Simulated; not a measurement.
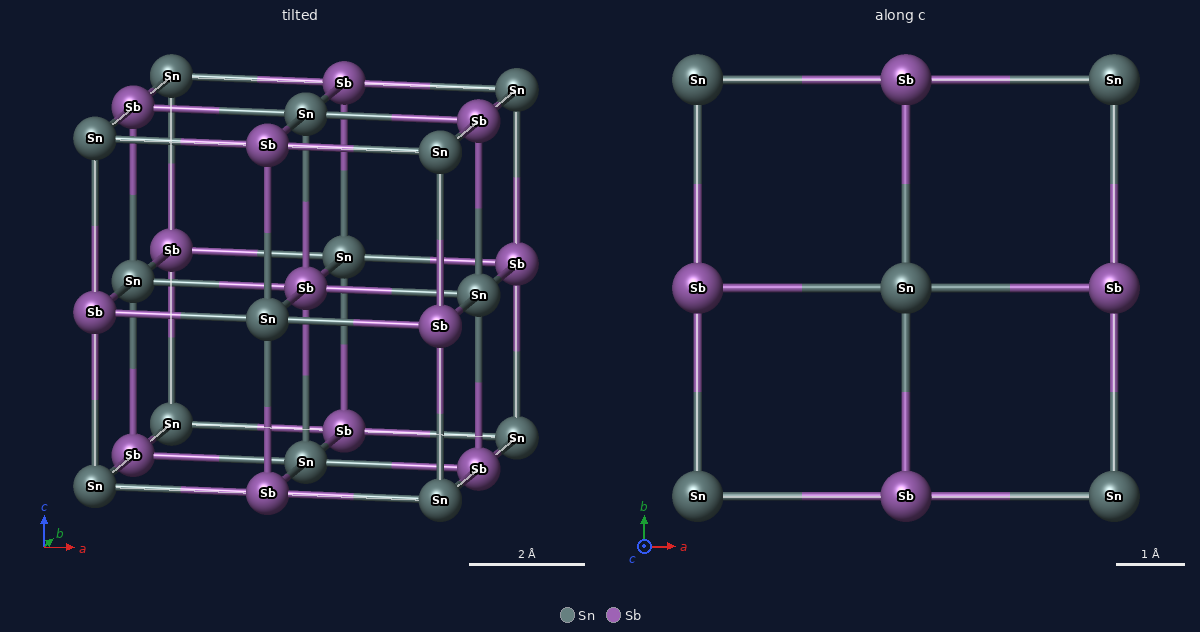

We look at a ball-and-stick model of the crystal slightly off an axis and along the c axis. One conventional unit cell is outlined, and atoms on its boundary appear in each equivalent place.

SnSb, rock salt (NaCl type), space group Fm-3m (No. 225), a = 6.190 Å, b = 6.190 Å, c = 6.190 Å, α = 90.00°, β = 90.00°, γ = 90.00°. It goes back to a structure as deposited in the Crystallography Open Database. Earlier steps of the study may have refined or changed the cell and positions. An electronic-structure calculation with the program was run on it.

This one geometry was computed with an electronic-structure code (DFT, plane waves, PAW) at four levels of theory: PBE, PBE with spin-orbit coupling, LDA and r2SCAN.

### Which level gives the highest pressure at this volume, and what does that say about its equilibrium volume?

Highest: PBE (0.0 GPa) and PBE with spin-orbit coupling (0.1 GPa), which points to the largest equilibrium volume. Lowest, with the smallest volume: LDA (-3.9 GPa). Levels within 0.5 GPa of each other can't be told apart.

### How does the band gap change with the level of theory?

All levels give a metal.

### Collect the results in a table.

| level | cutoff (eV) | k-mesh of the run's cell | gap (eV) | pressure (GPa) |
| --- | --- | --- | --- | --- |
| PBE | 420 | 12×12×12 | metal | 0.0 |
| PBE with spin-orbit coupling | 420 | 12×12×12 | metal | 0.1 |
| LDA | 420 | 12×12×12 | metal | -3.9 |
| r2SCAN | 500 | 12×12×12 | metal | -1.4 |

Gaps are taken on the k-mesh or band path of each run.

Wall time of the runs with 2 atoms in the input: LDA single point, 20 s; PBE single point, 21 s; r2SCAN single point, 32 s; PBE single point with spin-orbit coupling, 34 s. They ran on one thread of Intel Xeon Platinum 8375C (Ice Lake). Launch command: `dft run input.yaml --threads 1 --pin off --max-ram 2560MiB --backend cpu --events-out ev --progress --plain --runs-dir out`. Each time covers all that its run computed. The hosts were shared, and the program was a development build.
